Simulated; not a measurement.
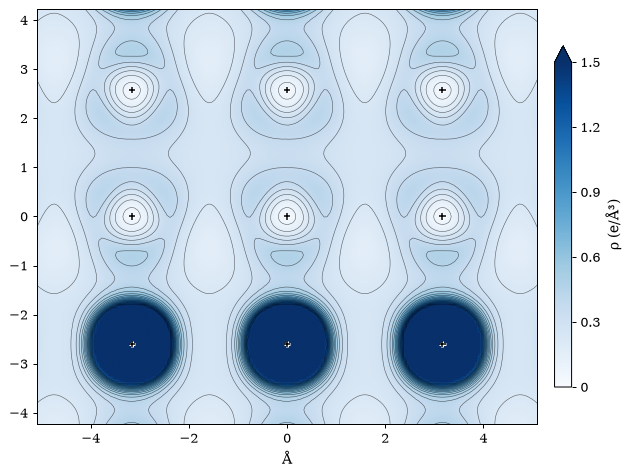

The valence electron density on a plane through atoms (crosses mark nuclei in the plane).

Level of theory: DFT PBEsol, scalar-relativistic, plane waves, PAW.

Candidates:
A. W$_{3}$N$_{4}$, a = 4.18 Å, b = 4.18 Å, c = 4.18 Å, α = 90.00°, β = 90.00°, γ = 90.00°. Space group Pm-3m.
B. Si$_{2}$Mo, a = 3.17 Å, b = 3.17 Å, c = 7.77 Å, α = 90.00°, β = 90.00°, γ = 90.00°. Space group I4/mmm; computed pressure about 5 GPa in this cell; computed without spin polarisation.

Which candidate gave the map?

Answer. Candidate B: Si$_{2}$Mo on the (010) plane of the conventional cell, which holds Si and Mo. Si–Si (2.57 Å): ρ at the midpoint is about 0.34 e/Å³. Si–Mo (2.60 Å): ρ at the midpoint is about 0.41 e/Å³.

Of two timed runs behind this (inputs of 3 to 7 atoms), the shorter needed 14 s of wall time and the longer 75 s, on 1 to 2 threads of Arm Neoverse V1. The hosts were shared, so the times are rough. The program was a development build.
